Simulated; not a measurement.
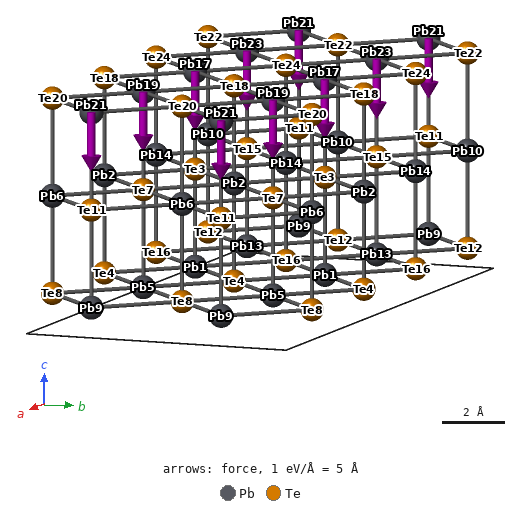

Starting geometry of a slab of composition TePb (cut from the Fm-3m phase) with the computed forces as purple arrows. Style: ball-and-stick. Shown: the 1 × 2 repeat of the cell, outlined in the plane, without the vacuum (origin shifted), slightly off an axis.

Case: flat (0 0 1) slab. 8 atoms are held fixed.

Computed with DFT PBEsol, scalar-relativistic, plane waves, PAW.

Input file:
```yaml
crystal:
  lattice:
    - [18.2239315886, 0.0, 0.0]
    - [0.0, 4.5559828972, 0.0]
    - [0.0, 0.0, 21.6646992046]
  atoms:
    - { symbol: Pb, position: [0.0, 0.0, 0.0692370564] }
    - { symbol: Pb, position: [0.125, 0.5, 0.2179382394] }
    - { symbol: Te, position: [0.0, 0.0, 0.2179382394] }
    - { symbol: Te, position: [0.125, 0.5, 0.0692370564] }
    - { symbol: Pb, position: [0.25, 1.0, 0.0692370564] }
    - { symbol: Pb, position: [0.375, 0.5, 0.2179382394] }
    - { symbol: Te, position: [0.25, 1.0, 0.2179382394] }
    - { symbol: Te, position: [0.375, 0.5, 0.0692370564] }
    - { symbol: Pb, position: [0.5, 1.0, 0.0692370564] }
    - { symbol: Pb, position: [0.625, 0.5, 0.2179382394] }
    - { symbol: Te, position: [0.5, 1.0, 0.2179382394] }
    - { symbol: Te, position: [0.625, 0.5, 0.0692370564] }
    - { symbol: Pb, position: [0.75, 1.0, 0.0692370564] }
    - { symbol: Pb, position: [0.875, 0.5, 0.2179382394] }
    - { symbol: Te, position: [0.75, 1.0, 0.2179382394] }
    - { symbol: Te, position: [0.875, 0.5, 0.0692370564] }
    - { symbol: Pb, position: [0.0, 0.0, 0.3666394224] }
    - { symbol: Te, position: [0.125, 0.5, 0.3666394224] }
    - { symbol: Pb, position: [0.25, 1.0, 0.3666394224] }
    - { symbol: Te, position: [0.375, 0.5, 0.3666394224] }
    - { symbol: Pb, position: [0.5, 1.0, 0.3666394224] }
    - { symbol: Te, position: [0.625, 0.5, 0.3666394224] }
    - { symbol: Pb, position: [0.75, 1.0, 0.3666394224] }
    - { symbol: Te, position: [0.875, 0.5, 0.3666394224] }
basis:
  ecutwfc: 420
kpoints:
  mp_grid: { grid: [2, 6, 1] }
hamiltonian:
  xc: pbesol
scf:
  occupations: { method: gaussian, width: 0.05 }
output:
  forces: true
  eigenvalues: true
  populations: true
relax:
  adjacent_minimum: "off"
  f_tol: 0.02
  max_steps: 45
  constraints: [{ sites: [0, 3, 4, 7, 8, 11, 12, 15] }]
efield:
  axis: 3
  dipole_correction: true
  ramp_width: 0.04
```

Launched with:
```bash
dft run input.yaml --threads 4 --pin off --max-ram 9216MiB --backend cpu --events-out ev --progress --plain --runs-dir out
```

Q: Is this structure relaxed? If not, where do the atoms go?

A: It isn't relaxed: the largest force vector, on Pb atoms, is 0.40 eV/Å. The atoms end up moving mostly along the starting forces (cosine between the two patterns 0.88). After 3 geometry steps the energy has fallen by 0.236 eV per cell of the calculation. Largest force component left free by the constraints: 0.4 eV/Å at the start, 0.011 eV/Å at the end. The largest moves, 0.26 Å, are those of Pb17, Pb19, Pb21 and Pb23. Pb17 goes along the normal (−c). Largest moves by element: Pb 0.26 Å, Te 0.12 Å. The lattice vectors keep their values. Some distances before and after: Te11–Pb21 3.222 → 3.082 Å, Pb13–Te15 3.222 → 3.101 Å, Pb10–Te12 3.222 → 3.160 Å, Pb10–Te22 3.222 → 3.179 Å. Among the angles between lasting bonds that change: Te18–Pb19–Te20 180.0° → 174.4°, Pb17–Te24–Pb23 180.0° → 174.4°, Pb14–Te24–Pb17 90.0° → 87.2°.

The PBEsol relaxation behind this (24 atoms in its input) took 6 min on 4 threads of Arm Neoverse V2, with a peak memory of 6.7 GiB. The host was shared, and the program was a development build.
